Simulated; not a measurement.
# Rh: 5 runs along one coordinate

System: Rh (P-3m1, 2 atoms in the cell).
Method: DFT PBEsol, scalar-relativistic, plane waves, PAW, no spin polarisation.

The 5 runs differ only in the geometry, by a shift of atoms along one path in a fixed cell. The shift s is measured from run 3: Rh1 moves along the Cartesian direction (0.71, 0.71, 0.00). The structure derives from a Materials Project entry.

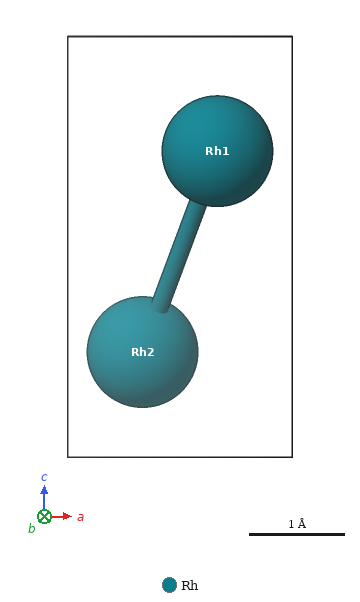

Figure 1. The structure of run 3 (ball-and-stick view of the cell of the calculation, along the b axis; atoms are numbered from 1 in the order of the input). An atom can appear more than once, as a periodic image.

**Input of run 3**
```yaml
crystal:
  lattice:
    - [2.7309790422, 0.0, 0.0]
    - [-1.3654895211, 2.3650972278, 0.0]
    - [0.0, 0.0, 4.428489]
  atoms:
    - { symbol: Rh, position: [0.6666666667, 0.3333333333, 0.7274189345] }
    - { symbol: Rh, position: [0.3333333333, 0.6666666667, 0.25] }
basis:
  ecutwfc: 420
kpoints:
  mp_grid: { grid: [18, 18, 12] }
hamiltonian:
  xc: pbesol
scf:
  occupations: { method: gaussian, width: 0.15 }
output:
  forces: true
  stress: true
  eigenvalues: true
```

Command:
```bash
dft run input.yaml --threads 1 --pin off --max-ram 2560MiB --backend cpu --events-out ev --progress --plain --runs-dir out
```

Run 2 differs from it as follows:
```diff
-    - { symbol: Rh, position: [0.6666666667, 0.3333333333, 0.7274189345] }
+    - { symbol: Rh, position: [0.625825816, 0.3034357556, 0.7274189345] }
```

**Results, with one run withheld**

| run | shift s of Rh1 (Å) | free energy per atom, from the lowest run given (meV) | pressure (GPa) | force along the path (eV/Å) |
| --- | --- | --- | --- | --- |
| 1 | −0.2000 | 35.79 | −11.17 | 0.670 |
| 2 | −0.1000 | ? | ? | ? |
| 3 | 0.0000 | 0.00 | −12.32 | 0.000 |
| 4 | 0.1000 | 10.00 | −11.98 | −0.398 |
| 5 | 0.2000 | 39.49 | −10.97 | −0.777 |

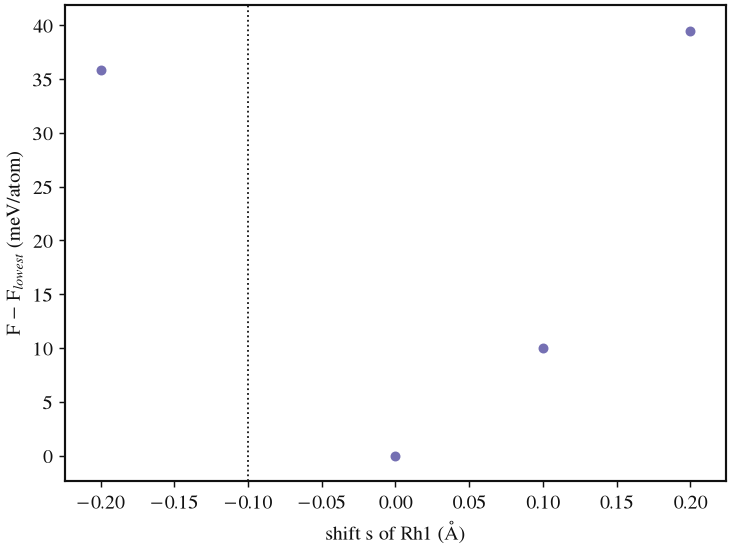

Figure 2. Free energy per atom of the runs given; the dotted line marks run 2.

Estimate the energy of run 2 from the others.

A quadratic polynomial in the coordinate, fitted to the 4 runs given, misses them by at most 0.19 meV per atom. With x = s − 0.0250, it reads F = 0.66901 + 56.209 x + 944.05 x² (meV per atom). At run 2 it gives 8.39 meV per atom, and the run itself gives 9.51. The slope of the fit gives a force −dF/ds of 0.360 eV/Å along the path (summed over the atoms that move), and the printed forces give 0.369 eV/Å. The fit has its minimum at s = −0.0048 Å.

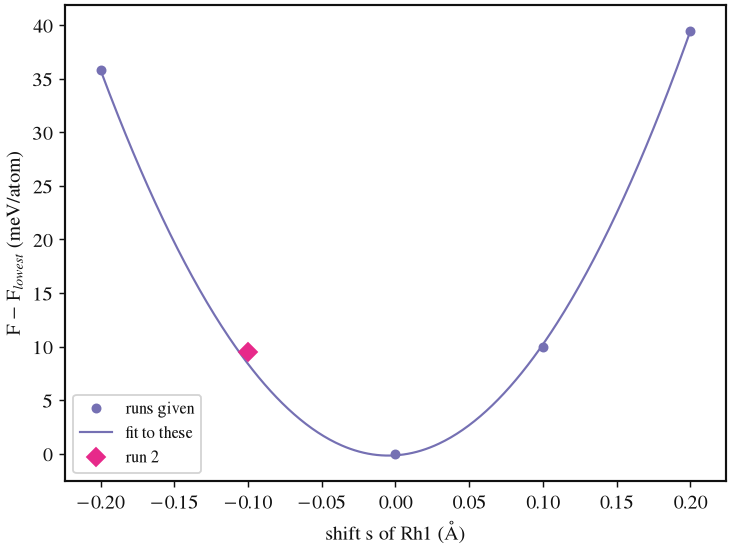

Figure 3. The fit and the withheld run.

**Output, shortened to warnings, some set-up lines, iterations and results (run 2)**
```
Basis set: ecut = 420 eV, 573 PW (Γ), exchange–correlation on 40×40×60 points (8 copies of the dense FFT grid, shifted against one another)
Symmetry: 2 space group operations
k-points: 1948 of 3888
Initial density: superposition of atomic densities (neutral atoms: chi_scale 0, normalization atom), corrected by the library's trained network
[...]
SCF iter   1: F=—  HF=-12677.306645 eV  |F-HF|=—  |Δ(HF+E_count)|=         —  Δρ=1.28e-2  dr2=3.23e-2  ethr=1.77e-3  ⟨swp⟩=4.6  Hψ=153701  notcnv=0
SCF iter   2: F=—  HF=-12677.302065 eV  |F-HF|=—  |Δ(HF+E_count)|=   4.58e-3  Δρ=6.69e-3  dr2=8.91e-3  ethr=9.49e-5  ⟨swp⟩=1.3  Hψ=63171  notcnv=0
SCF iter   3: F=—  HF=-12677.299385 eV  |F-HF|=—  |Δ(HF+E_count)|=   2.68e-3  Δρ=4.97e-4  dr2=5.96e-5  ethr=2.62e-5  ⟨swp⟩=2.0  Hψ=57655  notcnv=0
SCF iter   4: F=—  HF=-12677.299438 eV  |F-HF|=—  |Δ(HF+E_count)|=   5.30e-5  Δρ=4.63e-4  dr2=1.69e-4  ethr=1.75e-7  ⟨swp⟩=2.0  Hψ=72123  notcnv=0
SCF iter   5: F=—  HF=-12677.299395 eV  |F-HF|=—  |Δ(HF+E_count)|=   4.35e-5  Δρ=6.63e-5  dr2=6.40e-7  ethr=1.75e-7  ⟨swp⟩=2.0  Hψ=58460  notcnv=0
SCF iter   6: F=-12677.299395 eV  HF=-12677.299395 eV  |F-HF|=1.30e-8  |Δ(HF+E_count)|=   1.28e-7  Δρ=1.79e-5  dr2=2.72e-8  ethr=2.94e-10  ⟨swp⟩=5.1  Hψ=176146  notcnv=0
SCF 1 converged in 6 iterations: F = -12677.299395 eV  dr2 = 2.72e-8
SCF converged after 6 iterations
Free energy (F): -12677.299395 eV
Harris-Foulkes:  -12677.299395 eV  (|F-HF|=1.30e-8)
Internal energy: -12677.260202 eV  (E = F + TS)
E sigma→0 (E₀):  -12677.279799 eV
Entropy (-TS):   -0.039192 eV (-19.596 meV/atom)
Fermi energy:    21.228458 eV
--- Per-component energies (eV) ---
  E_band       = -207.724927
  E_kinetic    = 1144.010930
  E_local      = -3241.531915  (includes V_loc(G=0)·N_el)
  E_nonlocal   = 712.998377
  E_hartree    = 1137.244472
  E_xc         = -440.092087
  E_vxc        = -554.416631  (∫ρ·V_xc dr)
  E_paw        = -7047.637593  (= ΣΔE_a)
  E_vpaw       = -543.274100  (= ΣTr[D̂ρ^β])
  E_aug_tail   = 0.001671  (compensation charges beyond the density's cutoff)
  E_ewald      = -4942.806457
  E_core_change = 0.552399  (= ΣΔE_core)
  E_smearing   = -0.039192  (= −TS)
  E_closure    = 0.000000  (closes the sum)
  Σ components = -12677.299395   (vs F -12677.299395, Δ=0.00e0)
--- Forces (eV/Å), atoms counted from 1 ---
  atom   1  Rh     0.25100919     0.27152846     0.87782831
  atom   2  Rh    -0.25100919    -0.27152846    -0.87782831
  max |Σ_I F_I| component: 0.00e0 eV/Å
--- Stress (GPa, compression-positive) ---
      -12.734252      -0.645465       0.895166
       -0.645466     -11.250127       0.975470
        0.895163       0.975467     -12.041768
  P = ⅓ Tr σ = -12.0087 GPa (-120.087 kbar)
```

Timing: 5 timed runs behind this (PBEsol single point; inputs of 2 atoms) took 11 to 54 s of wall time each (median 47 s), on one thread of Arm Neoverse V1. The hosts were shared with other jobs. The program was a development build.
